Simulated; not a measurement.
# LaRhO3: band-structure calculation (part 1 of 2)

The run: band-structure calculation of LaRhO3 (Pnma, 20 atoms in the cell). Method and program: DFT, HSE06, plane waves, PAW, no spin polarisation (unnamed code).

The structure derives from a Materials Project entry. The geometry comes from this level: r2SCAN.

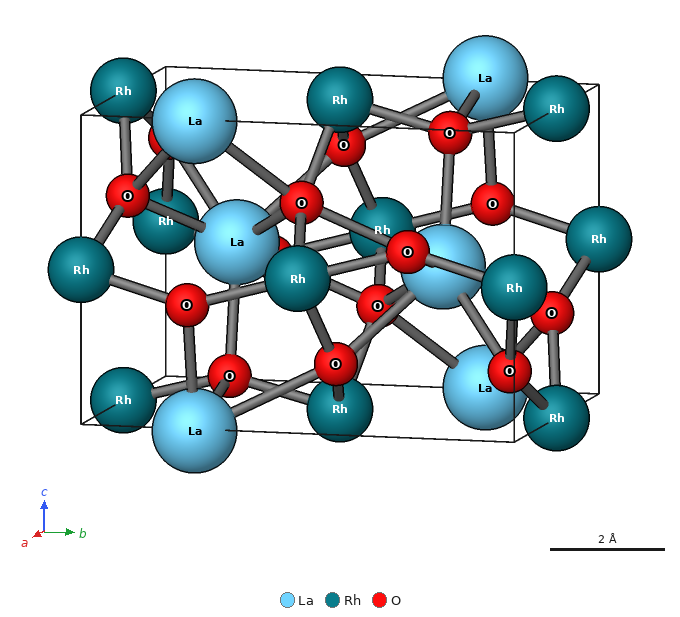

**Figure 1.** The structure (ball-and-stick view of the cell of the calculation, seen slightly off an axis). An atom can appear more than once, as a periodic image.

Input
```yaml
crystal:
  lattice:
    - [5.7496770606, 0.0, 0.0]
    - [0.0, 7.903064281, 0.0]
    - [0.0, 0.0, 5.517678643]
  atoms:
    - { symbol: La, position: [0.5615297167, 0.75, 0.4843974278] }
    - { symbol: La, position: [0.9384702833, 0.25, 0.9843974278] }
    - { symbol: La, position: [0.0615297167, 0.75, 0.0156025722] }
    - { symbol: La, position: [0.4384702833, 0.25, 0.5156025722] }
    - { symbol: Rh, position: [0.0, 0.5, 0.5] }
    - { symbol: Rh, position: [0.5, 0.5, 0.0] }
    - { symbol: Rh, position: [0.5, 0.0, 0.0] }
    - { symbol: Rh, position: [0.0, 0.0, 0.5] }
    - { symbol: O, position: [0.2004957659, 0.4506149728, 0.8047000778] }
    - { symbol: O, position: [0.2995042341, 0.5493850272, 0.3047000778] }
    - { symbol: O, position: [0.7004957659, 0.0493850272, 0.6952999222] }
    - { symbol: O, position: [0.7995042341, 0.9506149728, 0.1952999222] }
    - { symbol: O, position: [0.7995042341, 0.5493850272, 0.1952999222] }
    - { symbol: O, position: [0.7004957659, 0.4506149728, 0.6952999222] }
    - { symbol: O, position: [0.2995042341, 0.9506149728, 0.3047000778] }
    - { symbol: O, position: [0.2004957659, 0.0493850272, 0.8047000778] }
    - { symbol: O, position: [0.0240627689, 0.25, 0.4033450789] }
    - { symbol: O, position: [0.4759372311, 0.75, 0.9033450789] }
    - { symbol: O, position: [0.5240627689, 0.25, 0.0966549211] }
    - { symbol: O, position: [0.9759372311, 0.75, 0.5966549211] }
kpoints:
  mp_grid: { grid: [4, 2, 4] }
  band_path:
    path:
      - [0.0, 0.0, 0.0]
      - [0.5, 0.0, 0.0]
      - [0.5, 0.5, 0.0]
      - [0.0, 0.5, 0.0]
      - [0.0, 0.0, 0.5]
      - [0.5, 0.0, 0.5]
      - [0.5, 0.5, 0.5]
      - [0.0, 0.5, 0.5]
      - [0.0, 0.25, 0.0]
    npoints: 1
hamiltonian:
  xc: hse06
scf:
  occupations: { method: fixed }
  n_extra_bands: 9
output:
  forces: true
  stress: true
  eigenvalues: true
```

Run on 1 × NVIDIA H100 80GB HBM3, 2 threads of AMD EPYC (Zen 3), 288 GiB of memory available, shared host.

What the program printed
```
Warning: output.stress: scf.convergence.dr2_threshold = 1e-7 eV (the SCF's general default) is looser than the 1.6e-9 eV advised for a printed stress (1e-10 eV for each atom of the cell: 20, of which 16 are counted). What an SCF threshold leaves in a stress goes as its square root, and in the free energy as the threshold itself, and one threshold admits the most on a small cell: of the crystals measured, under no hybrid functional and no lock of the moments, on runs that ended without the residual-converged pass, on stresses that held no estimate of that error, the worst erred by over 100 MPa in a component at 1e-7 eV an atom and by under 5 at 1e-10. Set scf.convergence.dr2_threshold to 1.6e-9 eV or tighter. The threshold is an SCF's pass mark: one that does not reach it within its budget of iterations ends unconverged, or closes short of it on a stop that the run arms, and scf.convergence.dr2_threshold's page says what that costs each kind of run
Warning: output.stress: scf.exx.energy_threshold = 1e-6 eV is looser than the 1.6e-7 eV advised for a stress under a hybrid functional (1e-8 eV for each atom of the cell: 20, of which 16 are counted). Every SCF of the exchange loop can meet its threshold on dr2 while the loop round them stops early: no threshold on dr2 bounds what that leaves in the stress. Set scf.exx.energy_threshold to 1.6e-7 eV or tighter. The threshold is the loop's pass mark: a loop that does not reach it within its budget of cycles ends unconverged, and scf.exx.energy_threshold's page has the law
scf.n_extra_bands = 9 over 92 filled bands (N_el = 184.0): the run solves 101 bands
Engine: dft, x86_64-unknown-linux-gnu
Pseudopotentials: kind: paw
Pseudopotential: La, paw, valence charge 11, recommended cutoff 420 eV (normal), La.paw
Pseudopotential: Rh, paw, valence charge 17, recommended cutoff 420 eV (normal), Rh.paw
Pseudopotential: O, paw, valence charge 6, recommended cutoff 420 eV (normal), O.paw
Functional definition: HSE06
  parameter a = 0.25
  parameter omega = 0.11/bohr
  exchange = pbe_x - a*pbe_x_sr(omega) + a*exact_x_sr(omega)
  correlation = pbe_c
davidson cushion auto → on  (no smearing: the cushion is to keep the highest requested band from converging to the state above it; pin scf.eigensolver.cushion to override)
Crystal: 20 atoms, lattice volume = 250.724 Å³
Basis set: ecut = 420 eV, 4907 PW (Γ), exchange–correlation on 80×108×80 points (8 copies of the dense FFT grid, shifted against one another)
Bands: 101, of which v1, the nominal top of the filled ones, is band 92 counted from 1 (91 counted from 0)
Symmetry: 8 space group operations
Space group: Pnma (ITA 62), of the structure as read, at distance tolerance 6.3e-5 Å
k-points: 18 of 32
Non-local potential: La, projectors of the file, l = 0: 3, l = 1: 2, l = 2: 2, l = 3: 3
Non-local potential: Rh, projectors of the file, l = 0: 3, l = 1: 2, l = 2: 2, l = 3: 1
Non-local potential: O, projectors of the file, l = 0: 2, l = 1: 2, l = 2: 1
PAW form: soft (Blöchl's): semilocal exchange-correlation on the pseudo side does not see the compensation charge
PAW frozen core: La, regenerated for the run's functional, and the local potential with it (the file was generated under x = pbe(κ = 0.804, μ = 0.2195149727645171), c = pbe(β = 0.06672455060314922))
PAW frozen core: Rh, regenerated for the run's functional, and the local potential with it (the file was generated under x = pbe(κ = 0.804, μ = 0.2195149727645171), c = pbe(β = 0.06672455060314922))
PAW frozen core: O, regenerated for the run's functional, and the local potential with it (the file was generated under x = pbe(κ = 0.804, μ = 0.2195149727645171), c = pbe(β = 0.06672455060314922))
PAW one-centre angular grid: La, 590 points (default); XC on 64 Gauss nodes
PAW one-centre angular grid: Rh, 590 points (default); XC on 64 Gauss nodes
PAW one-centre angular grid: O, 110 points (default); XC on 96 Gauss nodes
Initial density: superposition of atomic densities (neutral atoms: chi_scale 0, normalization atom), corrected by the library's trained network
Initial wavefunctions: pseudopotential atomic-orbital guess
Functional: x = pbe(κ = 0.804, μ = 0.2195149727645171), c = pbe(β = 0.06672455060314922), warm-up for x = pbe(κ = 0.804, μ = 0.2195149727645171) + 0.25 (exact − pbe) at short range (hse, ω = 0.20786987370883472 Å⁻¹), c = pbe(β = 0.06672455060314922); HSE06 as pw.x's `hse` composes it (authors' and Libxc's form: `xc: wpbeh`)
SCF iter   1: F=—  HF=-57433.813547 eV  |F-HF|=—  |Δ(HF+E_count)|=         —  Δρ=7.70e-3  dr2=3.37e-2  ethr=1.77e-3  ⟨swp⟩=5.1  Hψ=8807  notcnv=0
preconditioner: auto → none  [insulator: Δε(μ)=0.597 eV  Ē_g=9.958 eV  n_scr=74 (ndim 8)  ℏωp=28.1 eV  f_vac=0.000]
SCF iter   2: F=—  HF=-57433.825697 eV  |F-HF|=—  |Δ(HF+E_count)|=   1.22e-2  Δρ=3.69e-3  dr2=1.11e-2  ethr=1.83e-5  ⟨swp⟩=6.0  Hψ=6821  notcnv=0  defer=1
SCF iter   3: F=—  HF=-57433.827130 eV  |F-HF|=—  |Δ(HF+E_count)|=   1.43e-3  Δρ=2.55e-3  dr2=1.22e-2  ethr=6.01e-6  ⟨swp⟩=6.4  Hψ=5949  notcnv=0  defer=6
iter 4 solved again at ethr=2.10e-7 eV; its pass at ethr=6.01e-6 eV (dr2=3.86e-4 eV) is discarded
SCF iter   4: F=—  HF=-57433.825050 eV  |F-HF|=—  |Δ(HF+E_count)|=   2.08e-3  Δρ=5.12e-4  dr2=4.22e-4  ethr=2.10e-7  ⟨swp⟩=6.3  Hψ=10445  notcnv=0  defer=5
SCF iter   5: F=—  HF=-57433.825035 eV  |F-HF|=—  |Δ(HF+E_count)|=   1.51e-5  Δρ=2.97e-4  dr2=1.27e-4  ethr=2.10e-7  ⟨swp⟩=5.6  Hψ=5237  notcnv=0  defer=8
SCF iter   6: F=-57433.825024 eV  HF=-57433.825030 eV  |F-HF|=5.81e-6  |Δ(HF+E_count)|=   5.43e-6  Δρ=9.73e-5  dr2=1.32e-5  ethr=6.89e-8  ⟨swp⟩=5.6  Hψ=4760  notcnv=0  defer=23
SCF 1 stopped early in 6 iterations: F = -57433.825024 eV  dr2 = 1.32e-5
  greatest PAW one-centre occupation: 1.000 electrons in one spin orbital (limit 2), on the Rh atom at site 7 (counted from 0), in its partial waves of l = 0
Initial density: handed on by an earlier stage of this run
Initial wavefunctions: those handed on with the density
Functional: x = pbe(κ = 0.804, μ = 0.2195149727645171) + 0.25 (exact − pbe) at short range (hse, ω = 0.20786987370883472 Å⁻¹), c = pbe(β = 0.06672455060314922); HSE06 as pw.x's `hse` composes it (authors' and Libxc's form: `xc: wpbeh`)
Exchange kernel: α = 0.2500, screened, ω = 0.2079 Å⁻¹, Wigner–Seitz truncation, v(0) = 1042.1982 eV·Å³, q-mesh 4×2×4, nearest image of the exchange supercell L = 15.81 Å, pair-density grid 32×40×30, without the augmentation charges, whose exchange is taken in its separable form by FFT convolution over the k-point mesh (sized by the pseudopotential files, 40×54×40 at the most), smooth part of the exact exchange by density-matrix convolution in up to 8.28 GiB of GPU memory as planned if the GPU has room (build and FFT work areas not counted)
Frozen-core exchange: fock
SCF iter   1: F=—  HF=-57458.833428 eV  |F-HF|=—  |Δ(HF+E_count)|=         —  Δρ=2.31e-2  dr2=9.13e-1  ethr=7.19e-8  ⟨swp⟩=18.8  Hψ=14950  notcnv=10
preconditioner: auto → none  [insulator: Δε(μ)=2.023 eV  Ē_g=12.294 eV  n_scr=74 (ndim 8)  ℏωp=28.1 eV  f_vac=0.000]
SCF iter   2: F=—  HF=-57458.688499 eV  |F-HF|=—  |Δ(HF+E_count)|=   1.45e-1  Δρ=1.63e-2  dr2=5.91e-1  ethr=7.19e-8  ⟨swp⟩=11.6  Hψ=13997  notcnv=0  defer=21
SCF iter   3: F=—  HF=-57458.574890 eV  |F-HF|=—  |Δ(HF+E_count)|=   1.14e-1  Δρ=7.27e-3  dr2=9.74e-2  ethr=7.19e-8  ⟨swp⟩=9.8  Hψ=12005  notcnv=0  defer=6
SCF iter   4: F=—  HF=-57458.900881 eV  |F-HF|=—  |Δ(HF+E_count)|=   3.26e-1  Δρ=7.52e-3  dr2=6.48e-2  ethr=7.19e-8  ⟨swp⟩=10.3  Hψ=11389  notcnv=0  defer=61
SCF iter   5: F=—  HF=-57458.885417 eV  |F-HF|=—  |Δ(HF+E_count)|=   1.55e-2  Δρ=2.22e-3  dr2=5.02e-3  ethr=7.19e-8  ⟨swp⟩=9.0  Hψ=9723  notcnv=0  defer=21
SCF iter   6: F=—  HF=-57458.899637 eV  |F-HF|=—  |Δ(HF+E_count)|=   1.42e-2  Δρ=1.58e-3  dr2=1.75e-3  ethr=7.19e-8  ⟨swp⟩=9.9  Hψ=8767  notcnv=0  defer=45
SCF iter   7: F=—  HF=-57458.899179 eV  |F-HF|=—  |Δ(HF+E_count)|=   4.58e-4  Δρ=2.38e-4  dr2=2.80e-4  ethr=7.19e-8  ⟨swp⟩=5.8  Hψ=6910  notcnv=0  defer=1
SCF iter   8: F=-57458.900225 eV  HF=-57458.900262 eV  |F-HF|=3.77e-5  |Δ(HF+E_count)|=   1.08e-3  Δρ=4.72e-4  dr2=1.42e-4  ethr=1.20e-8  ⟨swp⟩=8.4  Hψ=7411  notcnv=0  defer=24
SCF 2 stopped early in 8 iterations: F = -57458.900225 eV  dr2 = 1.42e-4
  Residual-converged pass: ⟨swp⟩=4.0  Hψ=5746  notcnv=0  max |occ|·‖R‖ = 6.5e-6 eV (tolerance 6.7e-6 eV)  dr2=1.42e-4  dr2_onsite=8.04e-6  max |Δocc| = 0.0e0
  greatest PAW one-centre occupation: 1.000 electrons in one spin orbital (limit 2), on the Rh atom at site 5 (counted from 0), in its partial waves of l = 0
hybrid outer 1: dexx = +4.236e-1 eV, tail = 1.47e-3 eV
Exchange kernel: α = 0.2500, screened, ω = 0.2079 Å⁻¹, Wigner–Seitz truncation, v(0) = 1042.1982 eV·Å³, q-mesh 4×2×4, nearest image of the exchange supercell L = 15.81 Å, pair-density grid 32×40×30, without the augmentation charges, whose exchange is taken in its separable form by FFT convolution over the k-point mesh (sized by the pseudopotential files, 40×54×40 at the most), smooth part of the exact exchange by density-matrix convolution in up to 8.28 GiB of GPU memory as planned if the GPU has room (build and FFT work areas not counted)
Frozen-core exchange: fock
SCF iter   1: F=—  HF=-57458.894272 eV  |F-HF|=—  |Δ(HF+E_count)|=         —  Δρ=4.19e-4  dr2=9.82e-5  ethr=4.00e-6  ⟨swp⟩=8.1  Hψ=4642  notcnv=0
preconditioner: auto → none  [insulator: Δε(μ)=2.136 eV  Ē_g=12.247 eV  n_scr=74 (ndim 8)  ℏωp=28.1 eV  f_vac=0.001]
SCF iter   2: F=—  HF=-57458.894366 eV  |F-HF|=—  |Δ(HF+E_count)|=   9.45e-5  Δρ=3.24e-4  dr2=5.13e-5  ethr=3.83e-8  ⟨swp⟩=7.6  Hψ=6338  notcnv=0  defer=16
SCF iter   3: F=—  HF=-57458.894375 eV  |F-HF|=—  |Δ(HF+E_count)|=   8.70e-6  Δρ=1.53e-4  dr2=3.46e-5  ethr=2.51e-8  ⟨swp⟩=6.4  Hψ=5564  notcnv=0  defer=28
SCF iter   4: F=—  HF=-57458.894364 eV  |F-HF|=—  |Δ(HF+E_count)|=   1.11e-5  Δρ=2.23e-5  dr2=2.23e-6  ethr=1.82e-8  ⟨swp⟩=5.1  Hψ=4749  notcnv=0  defer=31
SCF iter   5: F=—  HF=-57458.894365 eV  |F-HF|=—  |Δ(HF+E_count)|=   8.96e-7  Δρ=2.16e-5  dr2=1.45e-6  ethr=9.75e-10  ⟨swp⟩=7.3  Hψ=6592  notcnv=0  defer=23
SCF iter   6: F=—  HF=-57458.894364 eV  |F-HF|=—  |Δ(HF+E_count)|=   5.79e-7  Δρ=8.70e-6  dr2=2.34e-7  ethr=7.70e-10  ⟨swp⟩=5.7  Hψ=4364  notcnv=0  defer=25
SCF iter   7: F=—  HF=-57458.894364 eV  |F-HF|=—  |Δ(HF+E_count)|=   7.01e-8  Δρ=2.28e-6  dr2=9.82e-9  ethr=1.24e-10  ⟨swp⟩=7.1  Hψ=5785  notcnv=0  defer=20
SCF iter   8: F=-57458.894364 eV  HF=-57458.894364 eV  |F-HF|=4.37e-10  |Δ(HF+E_count)|=   2.05e-9  Δρ=6.26e-7  dr2=6.67e-10  ethr=4.96e-12  ⟨swp⟩=7.5  Hψ=5514  notcnv=0  defer=33
SCF 3 converged in 8 iterations: F = -57458.894364 eV  dr2 = 6.67e-10
  Residual-converged pass: ⟨swp⟩=4.0  Hψ=4799  notcnv=0  max |occ|·‖R‖ = 1.2e-6 eV (tolerance 1.3e-6 eV)  dr2=7.26e-10  dr2_onsite=4.22e-11  max |Δocc| = 0.0e0
hybrid outer 2: dexx = +1.688e-4 eV, tail = 1.46e-6 eV, Δε = 1.12e-2 eV (about 3.99e-4 eV left of the loop's levels), ΔF = 2.40e-2 eV/Å (tail 3.45e-3)
Exchange kernel: α = 0.2500, screened, ω = 0.2079 Å⁻¹, Wigner–Seitz truncation, v(0) = 1042.1982 eV·Å³, q-mesh 4×2×4, nearest image of the exchange supercell L = 15.81 Å, pair-density grid 32×40×30, without the augmentation charges, whose exchange is taken in its separable form by FFT convolution over the k-point mesh (sized by the pseudopotential files, 40×54×40 at the most), smooth part of the exact exchange by density-matrix convolution in up to 8.28 GiB of GPU memory as planned if the GPU has room (build and FFT work areas not counted)
Frozen-core exchange: fock
SCF iter   1: F=—  HF=-57458.894369 eV  |F-HF|=—  |Δ(HF+E_count)|=         —  Δρ=1.55e-5  dr2=1.40e-7  ethr=3.98e-9  ⟨swp⟩=11.2  Hψ=4745  notcnv=0
preconditioner: auto → none  [insulator: Δε(μ)=2.133 eV  Ē_g=12.243 eV  n_scr=74 (ndim 8)  ℏωp=28.1 eV  f_vac=0.001]
SCF iter   2: F=—  HF=-57458.894369 eV  |F-HF|=—  |Δ(HF+E_count)|=   1.13e-7  Δρ=1.14e-5  dr2=4.86e-8  ethr=5.57e-11  ⟨swp⟩=7.3  Hψ=5975  notcnv=0  defer=23
SCF iter   3: F=—  HF=-57458.894369 eV  |F-HF|=—  |Δ(HF+E_count)|=   4.77e-9  Δρ=4.10e-6  dr2=1.90e-8  ethr=2.37e-11  ⟨swp⟩=6.1  Hψ=4764  notcnv=0  defer=66
SCF iter   4: F=-57458.894369 eV  HF=-57458.894369 eV  |F-HF|=3.66e-9  |Δ(HF+E_count)|=   5.30e-9  Δρ=1.40e-6  dr2=4.67e-9  ethr=1.00e-11  ⟨swp⟩=6.4  Hψ=4973  notcnv=0  defer=31
SCF 4 converged in 4 iterations: F = -57458.894369 eV  dr2 = 4.67e-9
  Residual-converged pass: ⟨swp⟩=3.9  Hψ=5366  notcnv=0  max |occ|·‖R‖ = 1.2e-6 eV (tolerance 1.3e-6 eV)  dr2=4.95e-9  dr2_onsite=2.53e-10  max |Δocc| = 0.0e0
```

The HSE06 single point behind this (20 atoms in its input) took 3 min on one NVIDIA H100 GPU, with 2 threads of AMD EPYC 7R13 (Zen 3). The machine was shared, so the time is rough. The unnamed code was a development build.
